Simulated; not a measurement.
Run report: Ta₂N, geometry relaxation (part 3 of 3)

The same run, continued: Ta₂N (P-31m, 9 atoms in the cell); DFT LDA, scalar-relativistic, plane waves, PAW, no spin polarisation; cutoff 420 eV, 12×12×8 k-mesh, Fermi–Dirac smearing of 0.15 eV. The structure derives from a Materials Project entry. It belongs to a series of runs on one base structure; here: relaxed under LDA.

Geometry of the input (Å; fractional positions):
```
5.2641  0.0000  0.0000
-2.6321  4.5589  0.0000
0.0000  0.0000  4.9146
Ta 0.6670  0.6670  0.7526
Ta -0.0000  0.3330  0.7526
Ta 0.3330  0.0000  0.7526
Ta 0.3330  0.3330  0.2474
Ta -0.0000  0.6670  0.2474
Ta 0.6670  0.0000  0.2474
N  0.6667  0.3333  0.5000
N  0.3333  0.6667  0.5000
N  0.0000  0.0000  0.0000
```

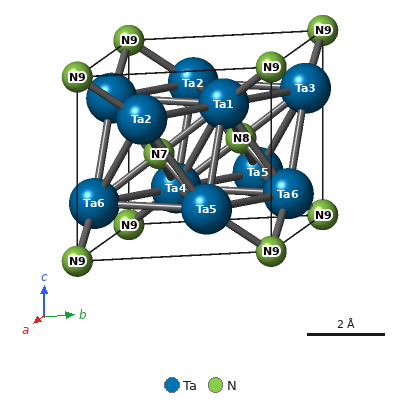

**Figure 1.** The geometry at step 6 of the log (ball-and-stick view of the cell of the calculation, seen slightly off an axis; atoms are numbered from 1 in the order of the input).

### What the program printed, continued
```
  k-point 0: bands = ["-47.9660", "-47.8774", "-47.8606", "-47.8606", "-47.8600", "-47.8600", "-15.3838", "-14.9504", "-14.7587", "-14.7587", "-14.7438", "-14.7438", "-14.7047", "-14.6021", "-14.5643", "-14.4565", "-14.4565", "-14.4406", "-14.4406", "-14.1448", "-14.1448", "-14.0306", "-14.0306", "-13.9871", "2.4941", "4.0249", "4.7295", "11.5272", "12.9587", "12.9587", "13.1975", "13.1975", "13.8921", "13.8921", "13.9978", "14.2496", "14.3255", "17.0742", "17.5998", "17.5998", "18.2791", "18.2791", "18.7425", "19.4083", "19.8084", "19.8084", "19.9172", "20.1568", "20.1568", "21.0148", "21.0148", "22.1015", "22.1015", "23.3132", "23.5211", "23.9668", "23.9668", "24.1056"]
  k-point 1: bands = ["-47.9626", "-47.8808", "-47.8609", "-47.8609", "-47.8598", "-47.8598", "-15.3494", "-14.9369", "-14.8645", "-14.8645", "-14.6872", "-14.6707", "-14.6707", "-14.6237", "-14.5790", "-14.5059", "-14.5059", "-14.3625", "-14.3625", "-14.1362", "-14.1362", "-14.0311", "-14.0311", "-14.0258", "2.5798", "4.0326", "4.6459", "11.5838", "12.4870", "12.4870", "13.5685", "13.5685", "13.8342", "13.9691", "13.9691", "13.9771", "14.8402", "17.1621", "17.6831", "17.6831", "18.2708", "18.2708", "18.6710", "19.2934", "19.5538", "19.5538", "19.8916", "20.3825", "20.3825", "21.2485", "21.2485", "22.0238", "22.0238", "22.8844", "23.5733", "23.8788", "23.8788", "24.1014"]
  k-point 2: bands = ["-47.9531", "-47.8904", "-47.8613", "-47.8613", "-47.8594", "-47.8594", "-15.2523", "-14.9640", "-14.9640", "-14.8986", "-14.6962", "-14.6943", "-14.6943", "-14.6272", "-14.6201", "-14.4638", "-14.4638", "-14.2938", "-14.2938", "-14.1308", "-14.1160", "-14.1160", "-14.0291", "-14.0291", "2.8223", "4.0512", "4.4084", "11.7399", "12.0104", "12.0104", "13.4451", "13.5793", "13.5793", "13.9275", "14.3809", "14.3809", "15.5309", "17.3987", "17.8494", "17.8494", "18.3072", "18.3072", "18.5143", "18.9862", "19.2219", "19.2219", "19.6666", "20.7076", "20.7076", "21.7425", "21.7425", "21.9860", "21.9860", "22.1037", "23.4364", "23.4364", "23.7528", "24.1225"]
  k-point 130: bands = ["-47.9045", "-47.9045", "-47.9045", "-47.8579", "-47.8570", "-47.8570", "-15.0952", "-15.0952", "-15.0171", "-14.7850", "-14.6836", "-14.6836", "-14.6612", "-14.6612", "-14.6337", "-14.4143", "-14.3467", "-14.3467", "-14.2936", "-14.2936", "-14.2006", "-14.0838", "-14.0309", "-14.0309", "3.7509", "3.7509", "3.8031", "11.7078", "11.9502", "11.9502", "13.4892", "13.4892", "14.0505", "14.2077", "14.4649", "14.4649", "16.0408", "16.4185", "16.4185", "16.7964", "17.3684", "17.3684", "18.4445", "18.4445", "18.8196", "20.3641", "20.3641", "21.0469", "22.0461", "22.4911", "22.4911", "22.9406", "22.9406", "23.0197", "23.8309", "23.8309", "23.9149", "24.0750"]
--- Relaxed structure (8 steps of the walk, 6 accepted, 2 SCFs on fresh bases) ---
  F+E_penalty+E_count = -59227.24427026 eV   max|allowed force component| = 1.186e-4 eV/Å   (the final SCF, on the basis selected at the relaxed cell)
  cell:  # Å, volume = 115.6935 Å³
    - [5.228951200422651, 0.0, -1.3782215743916164e-34]
    - [-2.6144756002113256, 4.528404574715152, 5.399139252624427e-35]
    - [-1.2867049155069087e-34, -1.6083811443836358e-35, 4.885951414157113]
  atoms:
    - { symbol: Ta, position: [0.6670006228179456, 0.6670006228179457, 0.7525783668751066] }
    - { symbol: Ta, position: [5.551115123125783e-17, 0.33299937718205463, 0.7525783668751066] }
    - { symbol: Ta, position: [0.3329993771820545, -2.642472072343563e-21, 0.7525783668751066] }
    - { symbol: Ta, position: [0.3329993771820546, 0.33299937718205463, 0.24742163312489357] }
    - { symbol: Ta, position: [1.1102230246251565e-16, 0.6670006228179457, 0.24742163312489357] }
    - { symbol: Ta, position: [0.6670006228179455, -2.6424720723435596e-21, 0.24742163312489357] }
    - { symbol: N, position: [0.6666666666666667, 0.33333333333333337, 0.5] }
    - { symbol: N, position: [0.3333333333333333, 0.6666666666666669, 0.5] }
    - { symbol: N, position: [3.3271738489416095e-21, -2.64247207234356e-21, 1.8384100481262214e-21] }
```

### Trajectory as extended XYZ (Å, eV, eV/Å), 10 frames, from step=1 to step=10
```
9
Lattice="5.2641 0.0000 0.0000 -2.6321 4.5589 0.0000 0.0000 0.0000 4.9146" Properties=species:S:1:pos:R:3:forces:R:3 step=1 energy=-59227.20220 pressure_GPa=-5.89
Ta    1.7557    3.0409    3.6989    0.0028   0.0049  -0.0486
Ta   -0.8764    1.5179    3.6989    0.0028  -0.0049  -0.0486
Ta    1.7528    0.0000    3.6989   -0.0056   0.0000  -0.0486
Ta    0.8764    1.5179    1.2157   -0.0028  -0.0049   0.0486
Ta   -1.7557    3.0409    1.2157   -0.0028   0.0049   0.0486
Ta    3.5114    0.0000    1.2157    0.0056   0.0000   0.0486
N     2.6321    1.5196    2.4573    0.0000   0.0000   0.0000
N     0.0000    3.0392    2.4573    0.0000   0.0000   0.0000
N     0.0000    0.0000    0.0000    0.0000   0.0000   0.0000
9
Lattice="5.1984 0.0000 0.0000 -2.5992 4.5020 0.0000 0.0000 0.0000 4.8526" Properties=species:S:1:pos:R:3:forces:R:3 step=2 energy=-59227.20354 pressure_GPa=6.10 accepted=F
Ta    1.7302    2.9969    3.6628    0.0292   0.0506  -0.2705
Ta   -0.8690    1.5051    3.6628    0.0292  -0.0506  -0.2705
Ta    1.7379    0.0000    3.6628   -0.0584   0.0000  -0.2705
Ta    0.8690    1.5051    1.1898   -0.0292  -0.0506   0.2705
Ta   -1.7302    2.9969    1.1898   -0.0292   0.0506   0.2705
Ta    3.4605    0.0000    1.1898    0.0584   0.0000   0.2705
N     2.5992    1.5007    2.4263    0.0000   0.0000   0.0000
N     0.0000    3.0013    2.4263    0.0000   0.0000   0.0000
N     0.0000    0.0000    0.0000    0.0000   0.0000   0.0000
9
Lattice="5.2316 0.0000 0.0000 -2.6158 4.5307 0.0000 0.0000 0.0000 4.8912" Properties=species:S:1:pos:R:3:forces:R:3 step=3 energy=-59227.24779 pressure_GPa=-0.59
Ta    1.7452    3.0228    3.6803   -0.0083  -0.0143   0.0080
Ta   -0.8706    1.5079    3.6803   -0.0083   0.0143   0.0080
Ta    1.7412    0.0000    3.6803    0.0165   0.0000   0.0080
Ta    0.8706    1.5079    1.2108    0.0083   0.0143  -0.0080
Ta   -1.7452    3.0228    1.2108    0.0083  -0.0143  -0.0080
Ta    3.4904    0.0000    1.2108   -0.0165   0.0000  -0.0080
N     2.6158    1.5102    2.4456    0.0000   0.0000   0.0000
N     0.0000    3.0205    2.4456    0.0000   0.0000   0.0000
N     0.0000    0.0000    0.0000    0.0000   0.0000   0.0000
9
Lattice="5.2299 0.0000 0.0000 -2.6149 4.5292 0.0000 0.0000 0.0000 4.8847" Properties=species:S:1:pos:R:3:forces:R:3 step=4 energy=-59227.24878 pressure_GPa=0.03
Ta    1.7441    3.0209    3.6763   -0.0003  -0.0005  -0.0060
Ta   -0.8708    1.5083    3.6763   -0.0003   0.0005  -0.0060
Ta    1.7416    0.0000    3.6763    0.0006   0.0000  -0.0060
Ta    0.8708    1.5083    1.2084    0.0003   0.0005   0.0060
Ta   -1.7441    3.0209    1.2084    0.0003  -0.0005   0.0060
Ta    3.4883    0.0000    1.2084   -0.0006   0.0000   0.0060
N     2.6149    1.5097    2.4423    0.0000   0.0000   0.0000
N     0.0000    3.0195    2.4423    0.0000   0.0000   0.0000
N     0.0000    0.0000    0.0000    0.0000   0.0000   0.0000
9
Lattice="5.2293 0.0000 0.0000 -2.6146 4.5287 0.0000 0.0000 0.0000 4.8862" Properties=species:S:1:pos:R:3:forces:R:3 step=5 energy=-59227.24876 pressure_GPa=0.01 accepted=F
Ta    1.7439    3.0205    3.6769    0.0044   0.0077   0.0138
Ta   -0.8708    1.5082    3.6769    0.0044  -0.0077   0.0138
Ta    1.7415    0.0000    3.6769   -0.0089   0.0000   0.0138
Ta    0.8708    1.5082    1.2093   -0.0044  -0.0077  -0.0138
Ta   -1.7439    3.0205    1.2093   -0.0044   0.0077  -0.0138
Ta    3.4877    0.0000    1.2093    0.0089   0.0000  -0.0138
N     2.6146    1.5096    2.4431    0.0000   0.0000   0.0000
N     0.0000    3.0191    2.4431    0.0000   0.0000   0.0000
N     0.0000    0.0000    0.0000    0.0000   0.0000   0.0000
9
Lattice="5.2297 0.0000 0.0000 -2.6148 4.5290 0.0000 0.0000 0.0000 4.8854" Properties=species:S:1:pos:R:3:forces:R:3 step=6 energy=-59227.24878 pressure_GPa=0.01
Ta    1.7441    3.0208    3.6767    0.0004   0.0006  -0.0018
Ta   -0.8708    1.5082    3.6767    0.0004  -0.0006  -0.0018
Ta    1.7415    0.0000    3.6767   -0.0007   0.0000  -0.0018
Ta    0.8708    1.5082    1.2087   -0.0004  -0.0006   0.0018
Ta   -1.7441    3.0208    1.2087   -0.0004   0.0006   0.0018
Ta    3.4882    0.0000    1.2087    0.0007   0.0000   0.0018
N     2.6148    1.5097    2.4427    0.0000   0.0000   0.0000
N     0.0000    3.0193    2.4427    0.0000   0.0000   0.0000
N     0.0000    0.0000    0.0000    0.0000   0.0000   0.0000
9
Lattice="5.2293 0.0000 0.0000 -2.6147 4.5287 0.0000 0.0000 0.0000 4.8862" Properties=species:S:1:pos:R:3:forces:R:3 step=7 energy=-59227.24878 pressure_GPa=0.00
Ta    1.7440    3.0207    3.6772   -0.0001  -0.0002   0.0006
Ta   -0.8707    1.5080    3.6772   -0.0001   0.0002   0.0006
Ta    1.7413    0.0000    3.6772    0.0003   0.0000   0.0006
Ta    0.8707    1.5080    1.2090    0.0001   0.0002  -0.0006
Ta   -1.7440    3.0207    1.2090    0.0001  -0.0002  -0.0006
Ta    3.4880    0.0000    1.2090   -0.0003   0.0000  -0.0006
N     2.6147    1.5096    2.4431    0.0000   0.0000   0.0000
N     0.0000    3.0191    2.4431    0.0000   0.0000   0.0000
N     0.0000    0.0000    0.0000    0.0000   0.0000   0.0000
9
Lattice="5.2293 0.0000 0.0000 -2.6147 4.5287 0.0000 0.0000 0.0000 4.8862" Properties=species:S:1:pos:R:3:forces:R:3 step=8 energy=-59227.24427 pressure_GPa=-0.06
Ta    1.7440    3.0207    3.6772   -0.0001  -0.0002   0.0006
Ta   -0.8707    1.5080    3.6772   -0.0001   0.0002   0.0006
Ta    1.7413    0.0000    3.6772    0.0003   0.0000   0.0006
Ta    0.8707    1.5080    1.2090    0.0001   0.0002  -0.0006
Ta   -1.7440    3.0207    1.2090    0.0001  -0.0002  -0.0006
Ta    3.4880    0.0000    1.2090   -0.0003   0.0000  -0.0006
N     2.6147    1.5096    2.4431    0.0000   0.0000   0.0000
N     0.0000    3.0191    2.4431    0.0000   0.0000   0.0000
N     0.0000    0.0000    0.0000    0.0000   0.0000   0.0000
9
Lattice="5.2290 0.0000 0.0000 -2.6145 4.5284 0.0000 0.0000 0.0000 4.8860" Properties=species:S:1:pos:R:3:forces:R:3 step=9 energy=-59227.24432 pressure_GPa=-0.00
Ta    1.7439    3.0204    3.6771   -0.0001  -0.0001   0.0000
Ta   -0.8706    1.5080    3.6771   -0.0001   0.0001   0.0000
Ta    1.7412    0.0000    3.6771    0.0001   0.0000   0.0000
Ta    0.8706    1.5080    1.2089    0.0001   0.0001   0.0000
Ta   -1.7439    3.0204    1.2089    0.0001  -0.0001   0.0000
Ta    3.4877    0.0000    1.2089   -0.0001   0.0000   0.0000
N     2.6145    1.5095    2.4430    0.0000   0.0000   0.0000
N     0.0000    3.0189    2.4430    0.0000   0.0000   0.0000
N     0.0000    0.0000    0.0000    0.0000   0.0000   0.0000
9
Lattice="5.2290 0.0000 0.0000 -2.6145 4.5284 0.0000 0.0000 0.0000 4.8860" Properties=species:S:1:pos:R:3:forces:R:3 step=10 energy=-59227.24427 pressure_GPa=-0.00
Ta    1.7439    3.0204    3.6771   -0.0001  -0.0001   0.0000
Ta   -0.8706    1.5080    3.6771   -0.0001   0.0001   0.0000
Ta    1.7412    0.0000    3.6771    0.0001   0.0000   0.0000
Ta    0.8706    1.5080    1.2089    0.0001   0.0001   0.0000
Ta   -1.7439    3.0204    1.2089    0.0001  -0.0001   0.0000
Ta    3.4877    0.0000    1.2089   -0.0001   0.0000   0.0000
N     2.6145    1.5095    2.4430    0.0000   0.0000   0.0000
N     0.0000    3.0189    2.4430    0.0000   0.0000   0.0000
N     0.0000    0.0000    0.0000    0.0000   0.0000   0.0000
```

### Key numbers

```tsv
quantity	value
outcome	converged
space group (tolerance 0.01 Å)	P-31m (162)
electrons treated	93
free energy	−59227.2443 eV
Fermi energy	20.280 eV
gap on the k-point mesh	none (metallic)
pressure	0.00 GPa
final volume	115.69 Å³
largest force (length of the vector) at the end	under 0.001 eV/Å
final cell	a = 5.229 Å, b = 5.229 Å, c = 4.886 Å, α = 90.00°, β = 90.00°, γ = 120.00°
hardware	2 threads of Intel Xeon @ 2.50GHz (Skylake/Cascade Lake), 32 GiB of memory available, shared host
wall time	4.6 min (CPU time 9.2 min)
peak memory	0.94 GiB
```

### Notes

Results are sensitive to the k-point mesh. Spin–orbit coupling is left out, which matters for Ta. The cell holds an odd number of electrons but the run has no spin polarisation.
